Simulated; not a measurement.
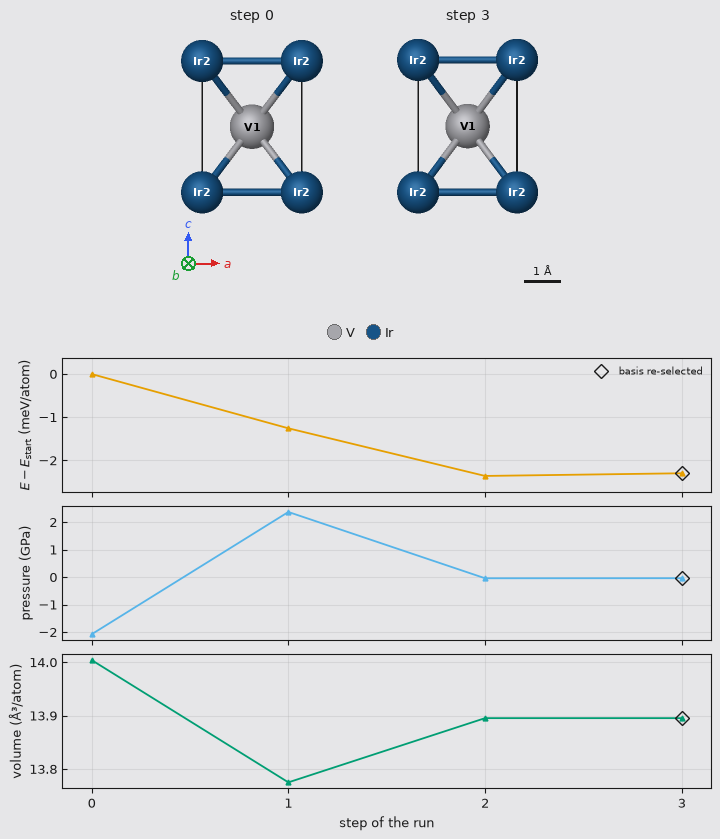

First and last geometry of a relaxation of solid VIr (set up in P4/mmm), with the history of the run. The picture is a ball-and-stick view of the cell of the calculation, seen along the b axis.

Level of theory: DFT PBE, scalar-relativistic, plane waves, PAW. (plane-wave cutoff 420 eV; k-point mesh 12 × 12 × 10; occupations gaussian; smearing width 0.1 eV; collinear spin; cell and atoms relaxed; force threshold 0.02 eV/Å; at most 70 steps)

Question: What do the curves and the structures tell?

Answer: It converged. After 2 accepted moves (3 points after the start) the energy has fallen by 2.3 meV per atom. All forces vanish by symmetry, so only the cell relaxes. Pressure: −2.08 GPa at the start and −0.04 GPa at the end. The SCF was repeated once at an unchanged geometry on a basis and grid sized afresh for the cell, which shifted the energy by 0.1 meV per atom at most. The atoms keep their places relative to the cell (all moves are under 0.005 Å). The volume changes by −0.8 %, with a = b 2.770 → 2.747 Å (−0.8 %), c 3.651 → 3.682 Å (+0.9 %). Some distances before and after: Ir2–Ir2 2.770 → 2.747 Å, V1–V1 2.770 → 2.747 Å. The space group stays P4/mmm (No. 123). The program noted that the starting moments weren't kept. The run took 17 s on 2 threads of AMD EPYC 9R14 (Zen 4), with other jobs on the host, peak memory 0.52 GiB.
